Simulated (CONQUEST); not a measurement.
## HfO₂: 7 runs along one coordinate

System: HfO₂ (6 atoms in the cell).
Method: Kohn-Sham DFT of a periodic cell, PBE, PseudoDojo NC PBE, no spin polarisation (CONQUEST 1.3).

The 7 runs differ only in the geometry, by an even scaling of the cell at fixed fractional positions. The structure derives from an entry of the Crystallography Open Database.

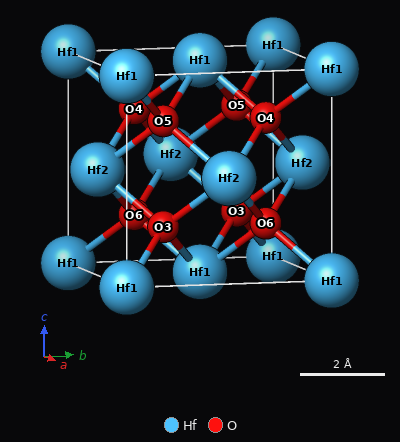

Figure 1. The structure of run 4 (ball-and-stick view of the cell 2 times as large as that of the calculation, set on its symmetry axes, seen slightly off an axis; atoms are numbered from 1 in the order of the input).

## Input of run 4
```
IO.Title HfO2
IO.Coordinates coords.dat
IO.FractionalAtomicCoords T
IO.Iprint 2
IO.Iprint_init 1
General.NumberOfSpecies 2
General.PseudopotentialType hamann
AtomMove.TypeOfRun static
AtomMove.FullStress T
Grid.PointsAlongX 40
Grid.PointsAlongY 40
Grid.PointsAlongZ 60
DM.SolutionMethod diagon
Diag.MPMesh T
Diag.GammaCentred T
Diag.MPMeshX 7
Diag.MPMeshY 7
Diag.MPMeshZ 5
Diag.kT 0.00183747
minE.SCTolerance 1e-6
SC.MaxIters 100
IO.AtomChargeOutput T
%block ChemicalSpeciesLabel
1 178.490 Hf
2 16.000 O
%endblock
```

Command:
```bash
Conquest
```

Lattice vectors (Å) and fractional positions of run 4:
```
   3.616851    0.000000    0.000000
   0.000000    3.616851    0.000000
   0.000000    0.000000    5.115000
Hf  0.000000  0.000000  0.000000
Hf  0.500000  0.500000  0.500000
O   0.000000  0.500000  0.250000
O   0.500000  0.000000  0.750000
O   0.000000  0.500000  0.750000
O   0.500000  0.000000  0.250000
```

Run 2 has the same physical settings and fractional positions; its lattice vectors (Å) are:
```
   3.567969    0.000000    0.000000
   0.000000    3.567969    0.000000
   0.000000    0.000000    5.045870
```

## Results, with one run withheld

| run | volume per atom (Å³) | free energy per atom, from the lowest run given (meV) | pressure (GPa) | gap on the mesh (eV) |
| --- | --- | --- | --- | --- |
| 1 | 10.483 | 30.31 | 15.44 | 3.71 |
| 2 | 10.706 | ? | ? | ? |
| 3 | 10.929 | 2.94 | 4.59 | 3.61 |
| 4 | 11.152 | 0.00 | −0.42 | 3.56 |
| 5 | 11.375 | 3.56 | −4.81 | 3.50 |
| 6 | 11.598 | 13.52 | −9.12 | 3.45 |
| 7 | 11.821 | 28.90 | −12.71 | 3.40 |

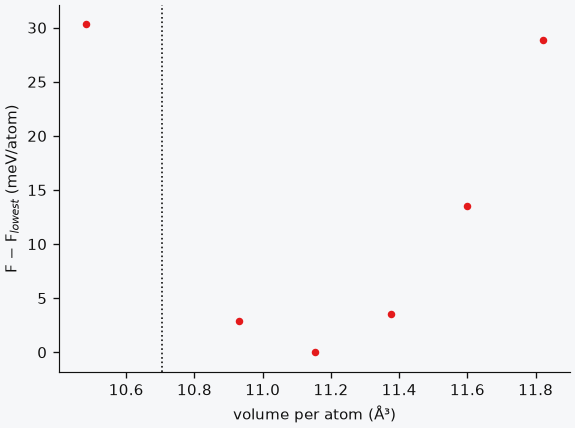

Figure 2. Free energy per atom of the runs given; the dotted line marks run 2.

Estimate the energy of run 2 from the others.

A cubic polynomial in V^(−2/3) (the Birch–Murnaghan form), fitted to the 6 runs given, misses them by at most 0.09 meV per atom. With x = V^(−2/3) − 0.19963 Å⁻², it reads F = 0.34661 − 820.83 x + 4.6505e+05 x² − 1.844e+06 x³ (meV per atom). At run 2 it gives 12.86 meV per atom, and the run itself gives 12.88. The slope of the fit gives a pressure −dF/dV of 9.78 GPa there, and the run prints 9.86 GPa. The two needn't agree exactly: the fit is approximate, and the printed stress carries an error of its own. The fit has its minimum at 11.137 Å³ per atom, where V d²F/dV² gives 237 GPa: the bulk modulus at this level, since symmetry fixes the shape and the positions. The gap on the mesh goes, without turning, from 3.71 eV in run 1 to 3.40 eV in run 7; run 2 has 3.66 eV. These are gaps of this functional on this mesh, which can miss the band edges; they aren't the measured gap.

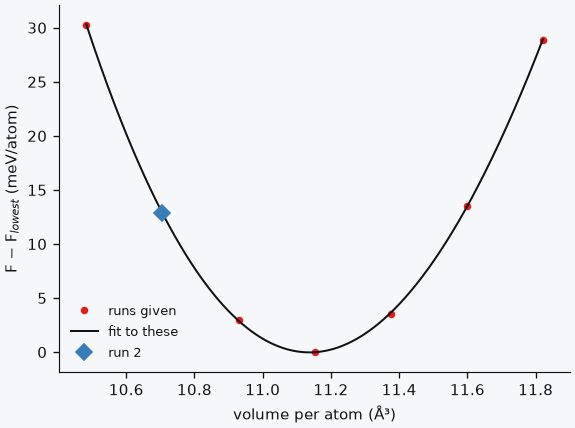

Figure 3. The fit and the withheld run.

## Some lines of the output (run 2)
```
[...]
      Using Fermi-Dirac smearing
          DFT Total Energy                 :      -178.857907230970795 Ha
          DFT Total Energy                 :      -179.203401583222046 Ha
          DFT Total Energy                 :      -179.334320642917703 Ha
          DFT Total Energy                 :      -179.331847556524110 Ha
          DFT Total Energy                 :      -179.334359586994566 Ha
          DFT Total Energy                 :      -179.334544621286284 Ha
          DFT Total Energy                 :      -179.334546931422523 Ha
          DFT Total Energy                 :      -179.334547083684072 Ha
      |* DFT total energy        =      -179.334547083684072 Ha
    force: Average pressure:      9.86310138 GPa
```

Notes: Spin–orbit coupling is left out, which matters for Hf. With a small basis of atomic orbitals these values can differ much from converged plane-wave results.

Time and hardware: 7 timed runs behind this (PBE equation of state) took 97 s to 1.8 min of wall time each (median 1.7 min), on one thread of Intel Xeon 6975P-C (Granite Rapids). The hosts were shared, so the times are rough.
